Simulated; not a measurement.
A Fermi-surface calculation for TaMoW (space group Fmm2, No. 42).

Input file:

```yaml
crystal:
  lattice:
    - [0.0, 2.28605429, 6.74685179]
    - [1.60194805, 0.0, 6.74685179]
    - [1.60194805, 2.28605429, 0.0]
  atoms:
    - { symbol: Ta, position: [0.66630794, 0.66630794, 0.33369206] }
    - { symbol: Mo, position: [0.99759927, 0.99759927, 0.00240073] }
    - { symbol: W, position: [0.33609378, 0.33609378, 0.66390622] }
basis:
  ecutwfc: 420
kpoints:
  mp_grid: { grid: [16, 16, 16] }
hamiltonian:
  xc: lda
scf:
  occupations: { method: gaussian, width: 0.05 }
output:
  forces: true
  eigenvalues: true
  eigenstates:
    nscf_kmesh: { grid: [18, 18, 18] }
    top_band: c6
    de_dk: true
    localisation: true
  stress: true
checkpoint:
  write: ck
  compress: false
  write_wavefunctions: false
  write_every: 100000
```

Launched as:

```sh
dft run input.yaml --threads 1 --pin off --max-ram 3072MiB --backend cpu --events-out ev --progress --plain --runs-dir out
```

Level of theory: DFT LDA, scalar-relativistic, plane waves, PAW; levels and slopes on a k mesh at the converged density. No spin polarisation. k mesh for the levels: 18×18×18. The geometry was not relaxed (residual pressure −11 GPa). Sheets, masses and frequencies are those of this strained cell. The cell comes from a database of computed structures, not from a measurement.

Four bands cross the Fermi level; this is a three-dimensional metal. The density of states at the Fermi level is 1.4 states/eV per primitive cell. The intraband plasma frequency is 6.5 eV in all directions.

Band 19: one hole pocket centred at Y (2.0 % of the zone); mean Fermi speed 11 × 10⁵ m/s.
Band 20: one hole pocket centred at Y (6.3 % of the zone) and four hole pockets away from the named points and lines (each 0.65 % of the zone).
Band 21: one hole pocket in a ring or shell around Z (2.8 % of the zone) and three open hole tubes parallel to Γ–Z; mean Fermi speed 8.1 × 10⁵ m/s; weight Ta (36 %), Mo (35 %) and W (29 %).
Band 22: one electron pocket centred at Γ (0.78 % of the zone), two electron pockets on the T–Z line (each 0.21 % of the zone) and two electron pockets on the Γ–Σ₀ line, no more than about three mesh steps wide (each 0.06 % of the zone); mean Fermi speed 5.0 × 10⁵ m/s.
A pocket cut by a face of the zone is counted once with the part on the opposite face.
Weights are shares of the states' density in the atoms' Voronoi cells.
The shape of the surface of band 21 changes its kind within 0.06 eV of this level, so small parts may appear, vanish, join or separate.

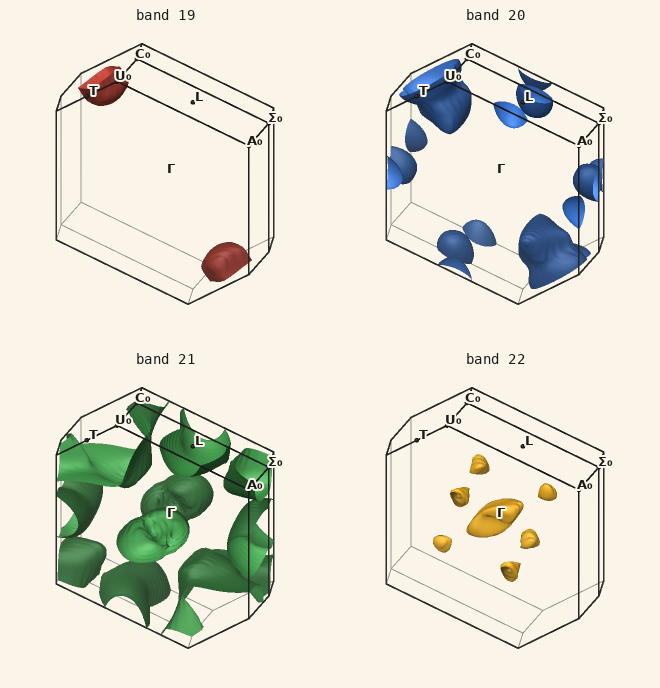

Each panel holds one band. The brighter face of a sheet looks towards empty states.

Spin-orbit coupling is left out; with Ta, Mo and W it can split, shift or remove sheets. The mesh is coarse (steps of 0.14 Å⁻¹). Necks and pockets thinner than about two mesh steps aren't resolved, so separate pockets may in truth be joined.

Time for the whole run: 3.2 min on 1 thread of Arm Neoverse V1, with other jobs on the host, peak memory 0.88 GiB.
